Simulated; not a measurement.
```cif
data_structure
_symmetry_space_group_name_H-M 'P 1'
_symmetry_Int_Tables_number 1
_cell_length_a 3.3562
_cell_length_b 3.3562
_cell_length_c 26.1113
_cell_angle_alpha 90.000
_cell_angle_beta 90.000
_cell_angle_gamma 120.000
_cell_volume 254.71
loop_
_atom_site_label
_atom_site_type_symbol
_atom_site_fract_x
_atom_site_fract_y
_atom_site_fract_z
_atom_site_occupancy
Zn1 Zn 0.00000 0.00000 0.21881 1
Zn2 Zn 0.66667 0.33333 0.55214 1
Zn3 Zn 0.33333 0.66667 0.88547 1
In1 In 0.00000 0.00000 0.00308 1
In2 In 0.66667 0.33333 0.33641 1
In3 In 0.33333 0.66667 0.66974 1
Ga1 Ga 0.66667 0.33333 0.12039 1
Ga2 Ga 0.33333 0.66667 0.45372 1
Ga3 Ga 0.00000 0.00000 0.78705 1
O1 O 0.00000 0.00000 0.29527 1
O2 O 0.66667 0.33333 0.62860 1
O3 O 0.33333 0.66667 0.96194 1
O4 O 0.66667 0.33333 0.04457 1
O5 O 0.33333 0.66667 0.37790 1
O6 O 0.00000 0.00000 0.71123 1
O7 O 0.00000 0.00000 0.12104 1
O8 O 0.66667 0.33333 0.45437 1
O9 O 0.33333 0.66667 0.78770 1
O10 O 0.66667 0.33333 0.19686 1
O11 O 0.33333 0.66667 0.53019 1
O12 O 0.00000 0.00000 0.86353 1
```

Space group R3m; a cell that goes back to a database of computed crystals (as listed there, or changed since), not necessarily the ambient phase.

All numbers below come from DFT PBE, scalar-relativistic, plane waves, PAW.

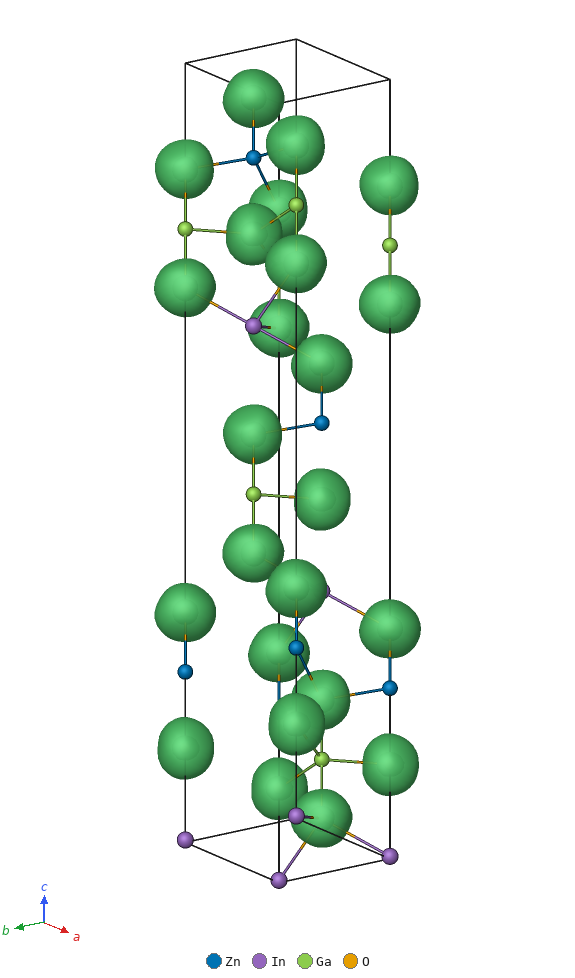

ZnInGaO$_{4}$. Isosurface of the ELF at 0.7 (green), seen at an oblique angle. Only the valence region is drawn (cores and ρ < 0.01 e/Å³ removed). Sticks mark near contacts.

Question: Describe the localisation domains.

Answer: At this value the surface marks out twelve regions wrapped around O (the valence shell of each), counted in one cell of 21 atoms. Regions shared between cells count once. Profiles from the grid: Ga–O (1.94 Å): the ELF peaks at about 0.85 in the valence shell of O, 0.6 Å from its nucleus, and is about 0.35 at the midpoint. Zn–O (2.00 Å): the ELF peaks at about 0.85 in the valence shell of O, 0.6 Å from its nucleus, and is about 0.25 at the midpoint; no shared electron pair shows on this line.

Question: Metal or insulator at this level of theory?

Answer: It is gapped, with a Kohn–Sham gap of 1.1 eV on the k-point mesh (the band edges may lie off the mesh, which would make the gap smaller).

Timing: a run of the PBE single point behind this (7 atoms in its input) needed 37 s on 2 threads of Intel Xeon Platinum 8259CL (Skylake/Cascade Lake), with a peak memory of 0.76 GiB. Launch command: `dft run input.yaml --threads 2 --pin off --max-ram 5120MiB --backend cpu --events-out ev --progress --plain --runs-dir out`. The host was shared, and the program was a development build.
